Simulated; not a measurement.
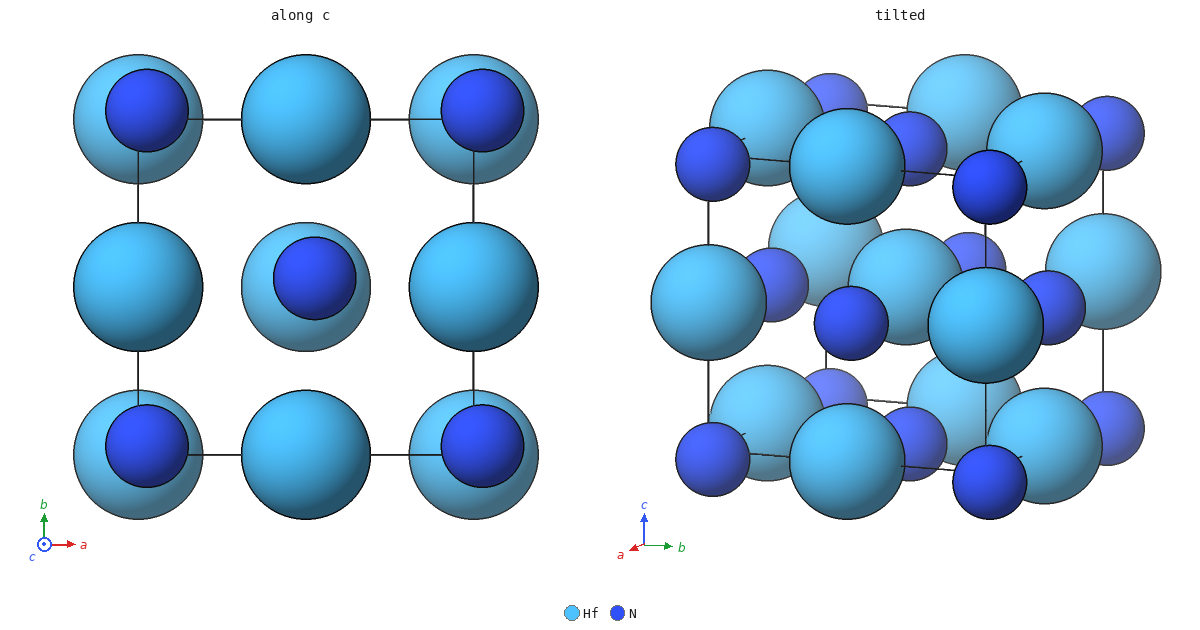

The crystal in a spheres-only representation, seen along the c axis and slightly off an axis. The wireframe shows the drawn cell (a repeat of the simulation cell).

HfN, a = 4.50 Å, b = 4.50 Å, c = 4.50 Å, α = 90.00°, β = 90.00°, γ = 90.00°.

Level of theory: DFT PBEsol, scalar-relativistic, plane waves, PAW. Settings were 420 eV cutoff, k-points about 0.17 Å⁻¹ apart, Gaussian smearing of 0.15 eV, no spin polarisation.

Is it conducting or gapped at this level?

Answer. No gap: in this calculation bands cross the Fermi level.

Would the cell expand or shrink if it could?

Answer. The computed pressure is 5.3 GPa (compressed: it would expand).

The structure was taken from a structure as deposited in the Crystallography Open Database. The cell was then strained or its atoms displaced on purpose. It was the input of a calculation with the program.

At this level of theory the run's own cell isn't at rest (compressed, at 5 GPa and forces up to 2.3 eV/Å), so its distances can differ from those at equilibrium, the more so the softer the solid.

Timing: the PBEsol single point behind this (2 atoms in its input) took 24 s on 2 threads of Arm Neoverse V2, with a peak memory of 0.88 GiB. Command: `dft run input.yaml --threads 2 --pin off --max-ram 5120MiB --backend cpu --events-out ev --progress --plain --runs-dir out`. The host was shared, and the program was a development build.
